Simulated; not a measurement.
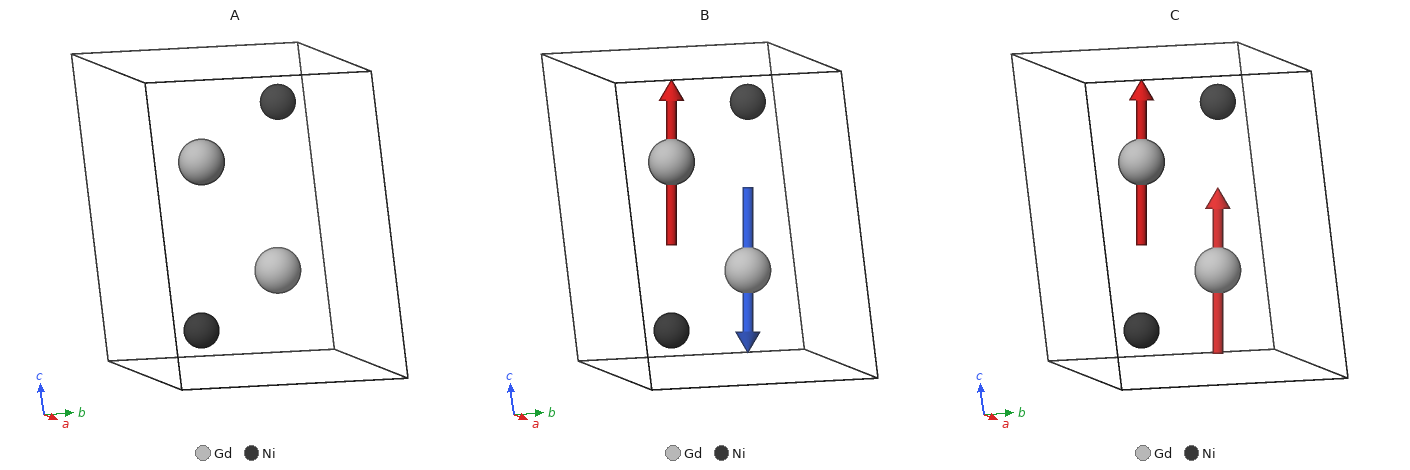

Three self-consistent states of GdNi, space group Cmcm (No. 63), reached from different starting moments in one fixed cell of 4 atoms (a = 3.78 Å, b = 4.22 Å, c = 5.52 Å, α = 90.00°, β = 110.03°, γ = 90.00°). Arrows show site moments above 0.25 μB (red up, blue down; lengths follow the sizes only roughly); small induced ones on non-metal atoms are left out. The cell is a structure as deposited in the Crystallography Open Database.

Alike in all runs: unnamed code; functional PBEsol; potentials built-in PAW; cutoff 420 eV; k mesh 8 × 8 × 6 on the run's cell of 4 atoms; occupations fermi-dirac, width 0.05 eV; no spin-orbit coupling. Spins are collinear.

**Name the order in each panel.**

A: non-magnetic; B: antiferromagnetic (Gd 7.0 μB); C: ferromagnetic (Gd 7.0 μB).

**Which of these states is lowest, and how far above it do the others lie?**

C is the lowest found, then B (+2 meV/atom) and A (+3800 meV/atom). Orders that need a larger cell weren't tried, so a lower state may exist, and the cell wasn't relaxed for each state.

**Collect the results in a table.**

| panel | start | order reached | net moment (μB/cell) | E − E(lowest) (meV/atom) | pressure (GPa) |
| --- | --- | --- | --- | --- | --- |
| C | fm | ferromagnetic | 14.4 | 0 | -4.5 |
| B | ferri | antiferromagnetic | 0.0 | 2 | -4.6 |
| A | spin off | non-magnetic | 0.0 | 3800 | -6.8 |

Caveat: semilocal functionals without U treat localised f shells poorly, and where the shell is open runs can settle in different occupations.

Run times: 3 timed runs behind this (PBEsol single point; inputs of 4 atoms) took 7.1 to 33 s of wall time each, on 2 threads of Intel Xeon 6975P-C (Granite Rapids). Launch command: `dft run input.yaml --threads 2 --pin off --max-ram 5632MiB --backend cpu --events-out ev --progress --plain --runs-dir out`. The hosts were shared, and the program was a development build.
